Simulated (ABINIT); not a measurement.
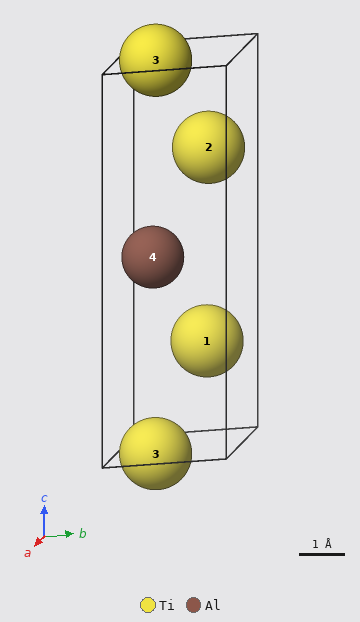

Fig. 1: The input geometry (spheres-only view of the cell of the calculation, seen slightly off an axis; atoms are numbered from 1 in the order of the input).

# Single-point calculation, with input and output: Ti3Al

The run: single-point calculation of Ti3Al (P1, 4 atoms in the cell). Method and program: Kohn-Sham DFT of a periodic cell, PBEsol, PseudoDojo NC SR PBEsol v0.4.1 standard, no spin polarisation (ABINIT 10.8.3).

The structure derives from a Materials Project entry.

### Log
```
.Version 10.8.3 of ABINIT
 Symmetries : space group P1 (#  1); Bravais aP (primitive triclinic)
================================================================================
 Values of the parameters that define the memory need of the present run
     intxc =       0    ionmov =       0      iscf =       7    lmnmax =       6
     lnmax =       6     mgfft =     108  mpssoang =       3    mqgrid =    5087
     natom =       4  nloc_mem =       1    nspden =       1   nspinor =       1
    nsppol =       1      nsym =       1    n1xccc =    2501    ntypat =       2
    occopt =       3   xclevel =       2
       mpw =        6034          nfft =      139968          nkpt =         152
================================================================================
================================================================================

--------------------------------------------------------------------------------
------------- Echo of variables that govern the present computation ------------
--------------------------------------------------------------------------------
 -outvars: echo values of preprocessed input variables --------
            acell      5.5322530233E+00  5.5322530233E+00  1.7435297318E+01 Bohr
              amu      4.78800000E+01  2.69815390E+01
          chkprim           0
      chksymtnons           0
             ecut      4.20000000E+01 Hartree
           enunit           2
                       outvar_i_n : Printing only first  50 k-points.
              ixc     -116133
                       outvar_i_n : Printing only first  50 k-points.
         kptrlatt       10    0    0      0   10    0      0    0    3
          kptrlen      5.23058920E+01
            natom           4
            nband          24
            ngfft          36      36     108
             nkpt         152
            nstep         100
             nsym           1
           ntypat           2
                       prtocc : prtvol=0, do not print more k-points.
           occopt           3
        prtebands           0
           prteig           0
           prtelf           1
           prtpot           1
         prtvclmb           1
           prtvha           1
            prtwf           0
            rprim      1.0000000000E+00  0.0000000000E+00  0.0000000000E+00
                      -5.0000000000E-01  8.6602540380E-01  0.0000000000E+00
                       0.0000000000E+00  0.0000000000E+00  1.0000000000E+00
          spgroup           1
           tolsym      1.00000000E-06
           tolvrs      1.00000000E-10
           tsmear      1.83746611E-03 Hartree
            typat      1  1  1  2
                       outvars : Printing only first  50 k-points.
           xangst      3.4931433804E-02  1.7254769134E+00  2.3511261494E+00
                       6.4874335659E-03  1.7529142107E+00  6.8856524133E+00
                       1.4085620564E+00  8.6681019014E-01  3.2569057860E-03
                       1.4627054861E+00  8.1517827746E-01  4.6234038091E+00
            xcart      6.6010843074E-02  3.2606788029E+00  4.4429845098E+00
                       1.2259472700E-02  3.3125277804E+00  1.3011997259E+01
                       2.6617965180E+00  1.6380338625E+00  6.1546599534E-03
                       2.7641127716E+00  1.5404636882E+00  8.7369669687E+00
             xred      3.5221900000E-01  6.8057400000E-01  2.5482700000E-01
                       3.4791400000E-01  6.9139600000E-01  7.4630200000E-01
                       6.5208800000E-01  3.4189300000E-01  3.5300000000E-04
                       6.6040000000E-01  3.2152800000E-01  5.0110800000E-01
            znucl       22.00000   13.00000

================================================================================

 chkinp: Checking input parameters for consistency.

================================================================================
== DATASET  1 ==================================================================

--- !DatasetInfo
iteration_state: {dtset: 1, }
dimensions: {natom: 4, nkpt: 152, mband: 24, nsppol: 1, nspinor: 1, nspden: 1, mpw: 6034, }
cutoff_energies: {ecut:  42.0, pawecutdg:  -1.0, }
electrons: {nelect:   3.90000000E+01, charge:   0.00000000E+00, occopt:   3.00000000E+00, tsmear:   1.83746611E-03, }
meta: {optdriver: 0, ionmov: 0, optcell: 0, iscf: 7, paral_kgb: 0, }
...

 Real(R)+Recip(G) space primitive vectors, cartesian coordinates (Bohr,Bohr^-1):
 R(1)=  5.5322530  0.0000000  0.0000000  G(1)=  0.1807582  0.1043608  0.0000000
 R(2)= -2.7661265  4.7910717  0.0000000  G(2)=  0.0000000  0.2087216  0.0000000
 R(3)=  0.0000000  0.0000000 17.4352973  G(3)=  0.0000000  0.0000000  0.0573549
 Unit cell volume ucvol=  4.6212989E+02 bohr^3
 Angles (23,13,12)=  9.00000000E+01  9.00000000E+01  1.20000000E+02 degrees

 getcut: wavevector=  0.0000  0.0000  0.0000  ngfft=  36  36 108
         ecut(hartree)=     42.000   => boxcut(ratio)=   2.12327

--- Pseudopotential description ------------------------------------------------
- pspini: atom type   1  psp file is ./Ti.upf
12 -116133 2 -1 1586                          pspcod,pspxc,lmax,lloc,mmax
     nproj     2     2     2

- pspini: atom type   2  psp file is ./Al.upf
12 -116133 2 -1 1876                          pspcod,pspxc,lmax,lloc,mmax
     nproj     2     2     2

   1.75471523E+03                                ecore*ucvol(ha*bohr**3)
--------------------------------------------------------------------------------

================================================================================

--- !BeginCycle
iteration_state: {dtset: 1, }
solver: {iscf: 7, nstep: 100, nline: 4, wfoptalg: 0, }
tolerances: {tolvrs: 1.00E-10, }
...

     iter   Etot(hartree)      deltaE(h)  residm     vres2
 ETOT  1  -179.86254992784    -1.799E+02 1.814E-01 4.869E+02
 ETOT  2  -179.84570000965     1.685E-02 5.057E-02 6.547E+03
 ETOT  3  -180.02536957479    -1.797E-01 1.608E-02 9.237E+03
 ETOT  4  -180.22244991076    -1.971E-01 8.131E-03 3.567E+02
 ETOT  5  -180.22993477358    -7.485E-03 3.373E-03 4.584E+02
 ETOT  6  -180.23841569217    -8.481E-03 3.981E-03 2.654E+01
 ETOT  7  -180.23967212263    -1.256E-03 2.882E-03 2.797E+00
 ETOT  8  -180.23983659658    -1.645E-04 3.155E-03 1.743E-01
 ETOT  9  -180.23988131578    -4.472E-05 2.005E-03 3.257E-02
 ETOT 10  -180.23990133140    -2.002E-05 1.962E-03 1.051E-02
 ETOT 11  -180.23990955068    -8.219E-06 1.276E-03 1.905E-03
 ETOT 12  -180.23991332262    -3.772E-06 1.376E-03 3.019E-04
 ETOT 13  -180.23991502464    -1.702E-06 1.657E-03 1.183E-04
 ETOT 14  -180.23991583530    -8.107E-07 1.102E-03 1.487E-05
 ETOT 15  -180.23991622060    -3.853E-07 1.438E-03 5.105E-05
 ETOT 16  -180.23991641460    -1.940E-07 8.814E-04 2.906E-06
 ETOT 17  -180.23991650865    -9.405E-08 9.257E-04 9.937E-06
 ETOT 18  -180.23991655763    -4.897E-08 5.502E-04 2.224E-06
 ETOT 19  -180.23991658180    -2.418E-08 5.253E-04 5.578E-06
 ETOT 20  -180.23991659507    -1.326E-08 4.959E-04 1.007E-06
 ETOT 21  -180.23991660166    -6.594E-09 6.638E-04 1.719E-06
 ETOT 22  -180.23991660531    -3.646E-09 6.585E-04 6.821E-07
 ETOT 23  -180.23991660716    -1.850E-09 7.841E-04 1.093E-06
 ETOT 24  -180.23991660819    -1.030E-09 8.003E-04 1.072E-06
 ETOT 25  -180.23991660873    -5.362E-10 8.994E-04 1.643E-06
 ETOT 26  -180.23991660905    -3.240E-10 8.700E-04 1.388E-06
 ETOT 27  -180.23991660924    -1.936E-10 9.463E-04 9.977E-07
 ETOT 28  -180.23991660936    -1.158E-10 1.139E-03 5.888E-07
 ETOT 29  -180.23991660942    -6.017E-11 1.059E-03 4.102E-07
 ETOT 30  -180.23991660944    -2.282E-11 1.183E-03 4.872E-07
 ETOT 31  -180.23991660873     7.149E-10 1.181E-03 2.111E-05
 ETOT 32  -180.23991660935    -6.267E-10 7.795E-04 3.545E-06
 ETOT 33  -180.23991660949    -1.325E-10 9.661E-04 1.258E-06
 ETOT 34  -180.23991660953    -3.922E-11 6.338E-04 1.447E-07
 ETOT 35  -180.23991660952     6.395E-12 5.608E-04 1.202E-08
 ETOT 36  -180.23991660952    -9.948E-13 2.840E-04 6.876E-09
 ETOT 37  -180.23991660952    -7.674E-13 3.179E-04 1.612E-09
 ETOT 38  -180.23991660953    -3.979E-12 1.890E-04 3.359E-10
 ETOT 39  -180.23991660952     3.155E-12 2.427E-04 2.260E-11

 At SCF step   39       vres2   =  2.26E-11 < tolvrs=  1.00E-10 =>converged.

 Compute ELF
--------------------------------------------------------------------------------

 Compute kinetic energy density

 Compute gradient of the electron density
 Electron Localization Function (ELF) [min:0;max:1]
)     Maximum=    8.6015E-01  at reduced coord.    0.3611    0.6944    0.6944
)     Minimum=    5.8494E-06  at reduced coord.    0.6667    0.3333    0.5000
   Integrated=    1.8149E+02

--------------------------------------------------------------------------------
 End of ELF section

 Cartesian components of stress tensor (hartree/bohr^3)
  sigma(1 1)=  1.48800055E-04  sigma(3 2)=  4.35251969E-06
  sigma(2 2)=  1.05528255E-04  sigma(3 1)= -2.32466893E-06
  sigma(3 3)=  9.51332438E-05  sigma(2 1)=  2.07137767E-05

--- !ResultsGS
iteration_state: {dtset: 1, }
comment   : Summary of ground state results
lattice_vectors:
- [  5.5322530,   0.0000000,   0.0000000, ]
- [ -2.7661265,   4.7910717,   0.0000000, ]
- [  0.0000000,   0.0000000,  17.4352973, ]
lattice_lengths: [   5.53225,    5.53225,   17.43530, ]
lattice_angles: [ 90.000,  90.000, 120.000, ] # degrees, (23, 13, 12)
lattice_volume:   4.6212989E+02
convergence: {deltae:  3.155E-12, res2:  2.260E-11, residm:  2.427E-04, diffor: null, }
etotal    :  -1.80239917E+02
entropy   :   0.00000000E+00
fermie    :   3.32832346E-01
cartesian_stress_tensor: # hartree/bohr^3
- [  1.48800055E-04,   2.07137767E-05,  -2.32466893E-06, ]
- [  2.07137767E-05,   1.05528255E-04,   4.35251969E-06, ]
- [ -2.32466893E-06,   4.35251969E-06,   9.51332438E-05, ]
pressure_GPa:  -3.4272E+00
xred      :
- [  3.5222E-01,   6.8057E-01,   2.5483E-01, Ti]
- [  3.4791E-01,   6.9140E-01,   7.4630E-01, Ti]
- [  6.5209E-01,   3.4189E-01,   3.5300E-04, Ti]
- [  6.6040E-01,   3.2153E-01,   5.0111E-01, Al]
cartesian_forces: # hartree/bohr
- [ -2.01793781E-03,  -1.43295980E-03,  -7.91022172E-03, ]
- [ -6.44018658E-04,  -3.09948419E-03,   8.70949905E-03, ]
- [  1.80222783E-03,   6.74160416E-04,   1.87345280E-04, ]
- [  8.59728646E-04,   3.85828358E-03,  -9.86622610E-04, ]
force_length_stats: {min:   1.93329140E-03, max:   9.26698095E-03, mean:   5.89070423E-03, }
...

 Integrated electronic density in atomic spheres:
 ------------------------------------------------
 Atom  Sphere_radius  Integrated_density
    1        2.00000          9.49405865
    2        2.00000          9.49569961
    3        2.00000          9.49511286
    4        2.00000          0.91287966
================================================================================

 ----iterations are completed or convergence reached----

 Mean square residual over all n,k,spin=   36.955E-08; max=  24.270E-05
 reduced coordinates (array xred) for    4 atoms
       0.352219000000      0.680574000000      0.254827000000
       0.347914000000      0.691396000000      0.746302000000
       0.652088000000      0.341893000000      0.000353000000
       0.660400000000      0.321528000000      0.501108000000
 rms dE/dt=  5.9917E-02; max dE/dt=  1.3792E-01; dE/dt below (all hartree)
    1       0.011163755052      0.001283536853      0.137916834095
    2       0.003562886647      0.013068408819     -0.151852938877
    3      -0.009970367856      0.001755234343     -0.003266654103
    4      -0.004756223921     -0.016107199868      0.017201825104

 cartesian coordinates (angstrom) at end:
    1      0.03493143380364     1.72547691338250     2.35112614937400
    2      0.00648743356595     1.75291421065896     6.88565241332400
    3      1.40856205643944     0.86681019014403     0.00325690578600
    4      1.46270548608086     0.81517827746292     4.62340380909600

 cartesian forces (hartree/bohr) at end:
    1     -0.00201793781396    -0.00143295980358    -0.00791022171982
    2     -0.00064401865772    -0.00309948419143     0.00870949904998
    3      0.00180222782559     0.00067416041599     0.00018734527997
    4      0.00085972864609     0.00385828357903    -0.00098662261013
 frms,max,avg= 3.8178366E-03 8.7094990E-03  -2.256E-09 -2.665E-10  1.339E-08 h/b

 cartesian forces (eV/Angstrom) at end:
    1     -0.10376653450266    -0.07368575576073    -0.40675995530514
    2     -0.03311677089553    -0.15938188534176     0.44786044813676
    3      0.09267428091781     0.03466672242419     0.00963368163465
    4      0.04420902448038     0.19840091867830    -0.05073417446626
 frms,max,avg= 1.9632105E-01 4.4786045E-01  -1.160E-07 -1.370E-08  6.885E-07 e/A
 length scales=  5.532253023312  5.532253023312 17.435297318483 bohr
              =  2.927542222900  2.927542222900  9.226362000000 angstroms
 Fermi (or HOMO) energy (hartree) =   0.33283   Average Vxc (hartree)=  -0.41554
 Eigenvalues (hartree) for nkpt= 152  k points:
 kpt#   1, nband= 24, wtk=  0.00333, kpt=  0.0000  0.0000  0.0000 (reduced coord)
  -1.74300   -1.74047   -1.73927   -0.88357   -0.87433   -0.86532   -0.86341   -0.86320
  -0.86111   -0.86097   -0.86059   -0.86008    0.02276    0.14782    0.15593    0.24368
   0.30929    0.34554    0.35493    0.36417    0.36502    0.36794    0.36882    0.37850
      occupation numbers for kpt#   1
   2.00000    2.00000    2.00000    2.00000    2.00000    2.00000    2.00000    2.00000
   2.00000    2.00000    2.00000    2.00000    2.00000    2.00000    2.00000    2.00000
   1.99999    0.00198    0.00001    0.00000    0.00000    0.00000    0.00000    0.00000
 prteigrs : prtvol=0 or 1, do not print more k-points.

 Fermi (or HOMO) energy (eV) =   9.05683   Average Vxc (eV)= -11.30737
 Eigenvalues (   eV  ) for nkpt= 152  k points:
 kpt#   1, nband= 24, wtk=  0.00333, kpt=  0.0000  0.0000  0.0000 (reduced coord)
 -47.42945  -47.36057  -47.32796  -24.04310  -23.79160  -23.54658  -23.49469  -23.48875
 -23.43201  -23.42826  -23.41787  -23.40385    0.61942    4.02232    4.24314    6.63088
   8.41609    9.40255    9.65815    9.90966    9.93263   10.01225   10.03607   10.29948
 prteigrs : prtvol=0 or 1, do not print more k-points.

--- !EnergyTerms
iteration_state     : {dtset: 1, }
comment             : Components of total free energy in Hartree
kinetic             :  7.11238414810973E+01
hartree             :  5.34850844713564E+01
xc                  : -2.69774051138246E+01
Ewald energy        : -1.11459203110796E+02
psp_core            :  3.79701740264052E+00
local_psp           : -1.72037144840964E+02
non_local_psp       :  1.82903451799463E+00
internal            : -1.80238775192495E+02
'-kT*entropy'       : -1.14141702653288E-03
total_energy        : -1.80239916609522E+02
total_energy_eV     : -4.90457798780511E+03
band_energy         : -2.22320275172338E+01
...

 Cartesian components of stress tensor (hartree/bohr^3)
  sigma(1 1)=  1.48800055E-04  sigma(3 2)=  4.35251969E-06
  sigma(2 2)=  1.05528255E-04  sigma(3 1)= -2.32466893E-06
  sigma(3 3)=  9.51332438E-05  sigma(2 1)=  2.07137767E-05

-Cartesian components of stress tensor (GPa)         [Pressure= -3.4272E+00 GPa]
- sigma(1 1)=  4.37784877E+00  sigma(3 2)=  1.28055550E-01
- sigma(2 2)=  3.10474845E+00  sigma(3 1)= -6.83941213E-02
- sigma(3 3)=  2.79891666E+00  sigma(2 1)=  6.09420349E-01

== END DATASET(S) ==============================================================
================================================================================

 -outvars: echo values of variables after computation  --------
            acell      5.5322530233E+00  5.5322530233E+00  1.7435297318E+01 Bohr
           etotal     -1.8023991661E+02
            fcart     -2.0179378140E-03 -1.4329598036E-03 -7.9102217198E-03
                      -6.4401865772E-04 -3.0994841914E-03  8.7094990500E-03
                       1.8022278256E-03  6.7416041599E-04  1.8734527997E-04
                       8.5972864609E-04  3.8582835790E-03 -9.8662261013E-04
            rprim      1.0000000000E+00  0.0000000000E+00  0.0000000000E+00
                      -5.0000000000E-01  8.6602540380E-01  0.0000000000E+00
                       0.0000000000E+00  0.0000000000E+00  1.0000000000E+00
           strten      1.4880005540E-04  1.0552825506E-04  9.5133243786E-05
                       4.3525196879E-06 -2.3246689329E-06  2.0713776650E-05
           xangst      3.4931433804E-02  1.7254769134E+00  2.3511261494E+00
                       6.4874335659E-03  1.7529142107E+00  6.8856524133E+00
                       1.4085620564E+00  8.6681019014E-01  3.2569057860E-03
                       1.4627054861E+00  8.1517827746E-01  4.6234038091E+00
             xred      3.5221900000E-01  6.8057400000E-01  2.5482700000E-01
                       3.4791400000E-01  6.9139600000E-01  7.4630200000E-01
                       6.5208800000E-01  3.4189300000E-01  3.5300000000E-04
                       6.6040000000E-01  3.2152800000E-01  5.0110800000E-01
 Calculation completed.
```

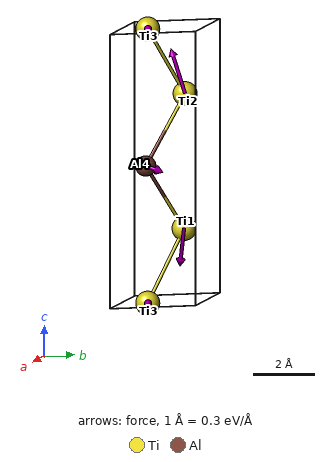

Fig. 2: Forces on the atoms as pink arrows (ball-and-stick view of the cell of the calculation, seen slightly off an axis; atoms are numbered from 1 in the order of the input). The largest act on Ti2 (0.48 eV/Å); Ti1 (0.43 eV/Å); Al4 (0.21 eV/Å). The geometry is not a stationary point of this energy.

The run was set up as follows.

### The input
```
pp_dirpath "./"
pseudos "Ti.upf, Al.upf"

acell 2.9275422229 2.9275422229 9.226362 Angstrom
rprim
     1.0000000000     0.0000000000     0.0000000000
    -0.5000000000     0.8660254038     0.0000000000
     0.0000000000     0.0000000000     1.0000000000
ntypat 2
znucl 22 13
natom 4
typat 1 1 1 2
xred
     0.3522190000     0.6805740000     0.2548270000
     0.3479140000     0.6913960000     0.7463020000
     0.6520880000     0.3418930000     0.0003530000
     0.6604000000     0.3215280000     0.5011080000
chkprim 0
chksymtnons 0
tolsym 1.0e-6

ecut 42.0

kptopt 1
ngkpt 10 10 3
nshiftk 1
shiftk 0.0 0.0 0.0

ixc -116133

nband 24
occopt 3
tsmear 0.05 eV

nstep 100
tolvrs 1.0e-10

iomode 3
prtwf 0
prteig 0
prtebands 0
enunit 2
prtden 1
prtvha 1
prtvclmb 1
prtpot 1
prtelf 1
```

Run as:
```bash
abinit run.abi > log 2>&1
```

### Results in brief

| quantity | value |
| --- | --- |
| outcome | converged |
| space group (tolerance 0.01 Å) | P1 (1) |
| electrons treated | 39 |
| free energy | −4904.5780 eV |
| Fermi energy | 9.057 eV |
| gap on the k-point mesh | none (metallic) |
| pressure | −3.43 GPa |
| largest force (length of the vector) | 0.477 eV/Å |
| hardware | 1 thread of AMD EPYC (Zen 3), 32 GiB of memory available, shared host |
| wall time | 34 min |
| peak memory | 0.42 GiB |
